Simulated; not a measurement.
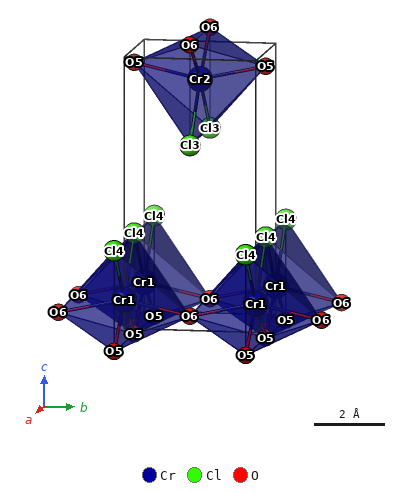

**Figure 1.** The structure (polyhedral view of the cell of the calculation, seen slightly off an axis; polyhedra are completed across the faces of the cell; atoms are numbered from 1 in the order of the input).

**Two runs on CrClO**

System: CrClO (Pmmn, 6 atoms in the cell).
Method of run A: DFT PBE+U, scalar-relativistic, plane waves, PAW, Ueff = 1 eV on Cr d, spin-polarised.

The structure derives from a Materials Project entry. Text and figures count atoms from 1; the logs count them from 0 in places.

## Input, run A
```yaml
crystal:
  lattice:
    - [3.19007562, 0.0, 0.0]
    - [0.0, 3.86656054, 0.0]
    - [0.0, 0.0, 7.95246044]
  atoms:
    - { symbol: Cr, position: [0.0, 0.0, 0.10604032], spin: 3.0 }
    - { symbol: Cr, position: [0.5, 0.5, 0.89395968], spin: 3.0 }
    - { symbol: Cl, position: [0.0, 0.5, 0.68142194] }
    - { symbol: Cl, position: [0.5, 0.0, 0.31857806] }
    - { symbol: O, position: [0.5, 0.0, 0.9478179] }
    - { symbol: O, position: [0.0, 0.5, 0.0521821] }
basis:
  ecutwfc: 420
kpoints:
  mp_grid: { grid: [8, 8, 4] }
hamiltonian:
  xc: pbe
  hubbard: { sites: [{ species: Cr, l: d, u_eff: 1.0 }] }
scf:
  occupations: { method: gaussian, width: 0.05 }
output:
  forces: true
  stress: true
  eigenvalues: true
  populations: true
magnetization:
  spin_polarized: true
```

Launched with:
```bash
dft run input.yaml --threads 1 --pin off --max-ram 2560MiB --backend cpu --events-out ev --progress --plain --runs-dir out
```

Hardware: 1 thread of Arm Neoverse N1, 24 GiB of memory available, shared host.

## Output, shortened to warnings, some set-up lines, iterations and results (run A)
```
Basis set: ecut = 420 eV, 1949 PW (Γ), exchange–correlation on 48×54×108 points (8 copies of the dense FFT grid, shifted against one another)
Symmetry: 8 space group operations
k-points: 75 of 256
Initial density: superposition of atomic densities (chi_scale 0.1, normalization cell, long waves kept (reshape's long-wave potential 0.72 eV rms))
[...]
SCF iter   1: F=—  HF=-10054.832548 eV  |F-HF|=—  |Δ(HF+E_count)|=         —  Δρ=6.81e-2 (↑6.81e-2 ↓5.22e-2)  dr2=4.41e1  dr2_m=3.35e-1  M=5.976 μB ∫|m|=6.936 μB  β_m=1.00  …
SCF iter   2: F=—  HF=-10053.093573 eV  |F-HF|=—  |Δ(HF+E_count)|=    1.74e0  Δρ=3.06e-2 (↑3.06e-2 ↓2.07e-2)  dr2=6.25e0  dr2_m=1.31e-1  M=6.000 μB ∫|m|=6.579 μB  β_m=0.30  …
SCF iter   3: F=—  HF=-10052.762557 eV  |F-HF|=—  |Δ(HF+E_count)|=   3.31e-1  Δρ=1.98e-2 (↑1.98e-2 ↓1.24e-2)  dr2=2.57e0  dr2_m=6.92e-2  M=6.000 μB ∫|m|=6.517 μB  β_m=0.30  …
SCF iter   4: F=—  HF=-10052.586138 eV  |F-HF|=—  |Δ(HF+E_count)|=   1.76e-1  Δρ=1.29e-2 (↑1.29e-2 ↓7.53e-3)  dr2=5.30e-1  dr2_m=4.15e-2  M=6.000 μB ∫|m|=6.449 μB  β_m=0.30  …
SCF iter   5: F=—  HF=-10052.575346 eV  |F-HF|=—  |Δ(HF+E_count)|=   1.08e-2  Δρ=8.13e-3 (↑8.13e-3 ↓6.30e-3)  dr2=9.61e-2  dr2_m=2.85e-2  M=6.000 μB ∫|m|=6.388 μB  β_m=0.30  …
[... 10 lines ...]
SCF iter  16: F=—  HF=-10052.719815 eV  |F-HF|=—  |Δ(HF+E_count)|=   1.50e-5  Δρ=8.57e-5 (↑8.57e-5 ↓2.16e-5)  dr2=9.96e-6  dr2_m=1.02e-6  M=6.000 μB ∫|m|=6.243 μB  β_m=0.71  …
SCF iter  17: F=—  HF=-10052.719814 eV  |F-HF|=—  |Δ(HF+E_count)|=   1.01e-6  Δρ=3.60e-5 (↑3.37e-5 ↓3.60e-5)  dr2=3.71e-6  dr2_m=1.92e-7  M=6.000 μB ∫|m|=6.243 μB  β_m=0.58  …
SCF iter  18: F=—  HF=-10052.719814 eV  |F-HF|=—  |Δ(HF+E_count)|=   4.83e-7  Δρ=1.48e-5 (↑1.41e-5 ↓1.48e-5)  dr2=6.12e-7  dr2_m=4.71e-8  M=6.000 μB ∫|m|=6.243 μB  β_m=0.78  …
SCF iter  19: F=-10052.719814 eV  HF=-10052.719814 eV  |F-HF|=3.23e-8  |Δ(HF+E_count)|=   8.18e-8  Δρ=4.82e-6 (↑2.31e-6 ↓4.82e-6)  dr2=3.68e-8  dr2_m=2.79e-9  M=6.000 μB …
SCF 1 converged in 19 iterations: F = -10052.719814 eV  dr2 = 3.68e-8
SCF converged after 19 iterations
Magnetization: 6.0000 μB (30.0000 up, 24.0000 down)
Absolute magnetization: 6.2432 μB (∫|ρ↑−ρ↓|, with the PAW one-centre terms)
Spin contamination: 0.0539 ħ² per cell (⟨S²⟩ above its minimum at these occupations)
Per-site moments (μB) at R_I (Å): [(2.4285749984999563, 0.8168143815388585), (2.4285749984999563, 0.8168143815388584), (0.0009712335865131812, 0.9586445678129462), (0.0009712335865133307, 0.9586445678129457), (-0.008076944656897, 0.8168143815388584), (-0.00807694465689682, 0.8168143815388585)]
Free energy (F): -10052.719814 eV
Harris-Foulkes:  -10052.719814 eV  (|F-HF|=3.23e-8)
Internal energy: -10052.719814 eV  (E = F + TS)
E sigma→0 (E₀):  -10052.719814 eV
Fermi energy:    7.173507 eV
--- Per-component energies (eV) ---
  E_band       = -688.163889
  E_kinetic    = 1352.779326
  E_local      = -8284.635864  (includes V_loc(G=0)·N_el)
  E_nonlocal   = 315.204086
  E_hartree    = 3629.681457
  E_xc         = -638.357099
  E_vxc        = -784.815970  (∫ρ·V_xc dr)
  E_hubbard    = 1.152912  (on-site DFT+U / exact-exchange correction)
  E_vhub       = -2.143225  (the Hubbard potential's part of the band-sum identity)
  E_paw        = -4026.605634  (= ΣΔE_a)
  E_vpaw       = -543.920744  (= ΣTr[D̂ρ^β])
  E_aug_tail   = 0.005836  (compensation charges beyond the density's cutoff)
  E_ewald      = -2401.944835
  E_smearing   = -0.000000  (= −TS)
  E_closure    = -0.000000  (closes the sum)
  Σ components = -10052.719814   (vs F -10052.719814, Δ=0.00e0)
--- Forces (eV/Å), atoms counted from 1 ---
  atom   1  Cr    -0.00000000    -0.00000000     0.11554945
  atom   2  Cr     0.00000000     0.00000000    -0.11554945
  atom   3  Cl     0.00000000     0.00000000    -0.12563619
  atom   4  Cl    -0.00000000    -0.00000000     0.12563619
  atom   5  O      0.00000000     0.00000000    -0.03063990
  atom   6  O     -0.00000000    -0.00000000     0.03063990
  max |Σ_I F_I| component: 3.47e-18 eV/Å
--- Stress (GPa, compression-positive) ---
        2.746526       0.000000      -0.000000
        0.000000       2.641424       0.000000
       -0.000000       0.000000       2.451098
  P = ⅓ Tr σ = 2.6130 GPa (26.130 kbar)
Occupation matrices written to [file]
--- Löwdin populations: 6 sites ---
  site symbol       q [e]    m [muB]
     0     Cr     12.8471     2.9275
     1     Cr     12.8471     2.9275
     2     Cl      7.2710     0.0168
     3     Cl      7.2710     0.0168
     4      O      6.7427     0.0077
     5      O      6.7427     0.0077
  spilling = 0.005153 (of n_electrons = 54.000000)
```

Run B used a changed input.

## The two runs side by side

```tsv
quantity	run A	run B
outcome	converged	converged
free energy per atom (eV)	−1675.4533	−1674.3904
gap on the mesh (eV)	1.09	2.16
net moment of the cell (μB)	6.00	6.00
absolute moment of the cell (μB)	6.24	6.90
pressure (GPa)	2.61	7.27
largest force (eV/Å)	0.126	0.561
SCF iterations	19	–
irreducible k-points	75	75
plane waves at Γ	1949	1949
wall time (shared host)	2.1 min	2.7 min
```

Which change of the input explains these differences?

The change (lines with − go, lines with + come):
```diff
-  hubbard: { sites: [{ species: Cr, l: d, u_eff: 1.0 }] }
+  hubbard: { sites: [{ species: Cr, l: d, u_eff: 7.0 }] }
```

The total energies belong to different models, so their difference says nothing on which is more stable or more accurate. The gap on the mesh goes from 1.09 to 2.16 eV. The pressure goes from 2.61 to 7.27 GPa. The largest force goes from 0.126 to 0.561 eV/Å. U penalises partly filled orbitals: filled states of the shell move down and empty ones up, so the larger U gives the wider gap.

## Output, shortened to warnings, some set-up lines, iterations and results (run B)
```
Basis set: ecut = 420 eV, 1949 PW (Γ), exchange–correlation on 48×54×108 points (8 copies of the dense FFT grid, shifted against one another)
Symmetry: 8 space group operations
k-points: 75 of 256
Initial density: superposition of atomic densities (chi_scale 0.1, normalization cell, long waves kept (reshape's long-wave potential 0.72 eV rms))
[...]
SCF iter   1: F=—  HF=-10046.838375 eV  |F-HF|=—  |Δ(HF+E_count)|=         —  Δρ=1.03e-1 (↑1.03e-1 ↓3.88e-2)  dr2=4.99e1  dr2_m=2.04e0  M=6.007 μB ∫|m|=9.481 μB  β_m=1.00  …
SCF iter   2: F=—  HF=-10043.359113 eV  |F-HF|=—  |Δ(HF+E_count)|=    3.48e0  Δρ=4.65e-2 (↑4.65e-2 ↓2.30e-2)  dr2=2.05e0  dr2_m=7.89e-1  M=6.000 μB ∫|m|=8.076 μB  β_m=0.30  …
SCF iter   3: F=—  HF=-10044.583037 eV  |F-HF|=—  |Δ(HF+E_count)|=    1.22e0  Δρ=3.53e-2 (↑3.53e-2 ↓1.69e-2)  dr2=1.24e0  dr2_m=4.40e-1  M=6.000 μB ∫|m|=7.947 μB  β_m=0.30  …
SCF iter   4: F=—  HF=-10045.359098 eV  |F-HF|=—  |Δ(HF+E_count)|=   7.76e-1  Δρ=1.86e-2 (↑1.86e-2 ↓1.86e-2)  dr2=8.49e-1  dr2_m=1.35e-1  M=6.000 μB ∫|m|=8.147 μB  β_m=1.00  …
SCF iter   5: F=—  HF=-10045.648732 eV  |F-HF|=—  |Δ(HF+E_count)|=   2.90e-1  Δρ=6.95e-3 (↑6.95e-3 ↓5.76e-3)  dr2=1.10e-1  dr2_m=2.30e-2  M=6.000 μB ∫|m|=7.839 μB  β_m=0.30  …
[... 8 lines ...]
SCF iter  14: F=—  HF=-10046.342383 eV  |F-HF|=—  |Δ(HF+E_count)|=   9.22e-7  Δρ=2.33e-5 (↑2.33e-5 ↓1.05e-5)  dr2=2.47e-6  dr2_m=6.41e-8  M=6.000 μB ∫|m|=6.903 μB  β_m=0.98  …
SCF iter  15: F=—  HF=-10046.342383 eV  |F-HF|=—  |Δ(HF+E_count)|=   1.60e-7  Δρ=4.06e-6 (↑4.06e-6 ↓3.47e-6)  dr2=2.09e-7  dr2_m=3.08e-9  M=6.000 μB ∫|m|=6.903 μB  β_m=0.99  …
SCF iter  16: F=-10046.342383 eV  HF=-10046.342383 eV  |F-HF|=6.12e-8  |Δ(HF+E_count)|=   4.27e-8  Δρ=4.37e-6 (↑4.37e-6 ↓1.75e-6)  dr2=8.46e-8  dr2_m=2.95e-9  M=6.000 μB …
SCF 1 converged in 16 iterations: F = -10046.342383 eV  dr2 = 8.46e-8
SCF iter   1: F=—  HF=-10046.342383 eV  |F-HF|=—  |Δ(HF+E_count)|=         —  Δρ=4.37e-6 (↑4.37e-6 ↓1.75e-6)  dr2=8.46e-8  dr2_m=2.94e-9  M=6.000 μB ∫|m|=6.903 μB  …
preconditioner: auto → Resta (q_TF=auto, 2.470 Å⁻¹)  ε∞=5.1  [insulator: Δε(μ)=2.164 eV  Ē_g=11.443 eV  σ=0.050 eV  W_gap=1.00  n_scr=22 (ndim 8)  ℏωp=23.1 eV  f_vac=0.160  D(μ)=0.00/eV (n_scr^D=0)  ε∞_Penn≈5.1]
spin=Collinear: Resta preconditioning applied to the charge; magnetization (m = ρ↑ − ρ↓) channel mixes plain (no charge-response kernel on spin).
an SCF along what the orbitals of the run's state read of its open shells (or to have them read: on a GPU, or by another smearing), with 4 of the crystal's symmetry operations given up, reached no lower state that the run goes on to. This is no proof of a minimum
SCF converged after 16 iterations
Magnetization: 6.0000 μB (30.0000 up, 24.0000 down)
Absolute magnetization: 6.9024 μB (∫|ρ↑−ρ↓|, with the PAW one-centre terms)
Spin contamination: 0.1454 ħ² per cell (⟨S²⟩ above its minimum at these occupations)
Per-site moments (μB) at R_I (Å): [(2.5753361494595404, 0.8168143815388585), (2.5753361494595395, 0.8168143815388584), (-0.07161184717663541, 0.9586445678129462), (-0.07161184717663521, 0.9586445678129457), (-0.1184958148862732, 0.8168143815388584), (-0.11849581488627324, 0.8168143815388585)]
Free energy (F): -10046.342383 eV
Harris-Foulkes:  -10046.342383 eV  (|F-HF|=6.12e-8)
Internal energy: -10046.342383 eV  (E = F + TS)
E sigma→0 (E₀):  -10046.342383 eV
Fermi energy:    6.610482 eV
--- Per-component energies (eV) ---
  E_band       = -715.670242
  E_kinetic    = 1352.998146
  E_local      = -8267.517363  (includes V_loc(G=0)·N_el)
  E_nonlocal   = 313.168989
  E_hartree    = 3614.135530
  E_xc         = -639.223913
  E_vxc        = -785.914716  (∫ρ·V_xc dr)
  E_hubbard    = 6.881539  (on-site DFT+U / exact-exchange correction)
  E_vhub       = -16.147215  (the Hubbard potential's part of the band-sum identity)
  E_paw        = -4024.846348  (= ΣΔE_a)
  E_vpaw       = -540.505349  (= ΣTr[D̂ρ^β])
  E_aug_tail   = 0.005872  (compensation charges beyond the density's cutoff)
  E_ewald      = -2401.944835
  E_smearing   = -0.000000  (= −TS)
  E_closure    = -0.000000  (closes the sum)
  Σ components = -10046.342383   (vs F -10046.342383, Δ=0.00e0)
--- Forces (eV/Å), atoms counted from 1 ---
  atom   1  Cr    -0.00000000    -0.00000000     0.19622064
  atom   2  Cr     0.00000000     0.00000000    -0.19622064
  atom   3  Cl     0.00000000     0.00000000    -0.56133333
  atom   4  Cl    -0.00000000    -0.00000000     0.56133333
  atom   5  O      0.00000000     0.00000000    -0.16973986
  atom   6  O     -0.00000000    -0.00000000     0.16973986
  max |Σ_I F_I| component: 0.00e0 eV/Å
--- Stress (GPa, compression-positive) ---
        7.924634       0.000000      -0.000000
        0.000000       7.427896       0.000000
[...]
```

For both runs: The electronic state found may not be the lowest one. For run B: The cell is under a pressure of 7.3 GPa at this level, so it is not at its equilibrium volume.
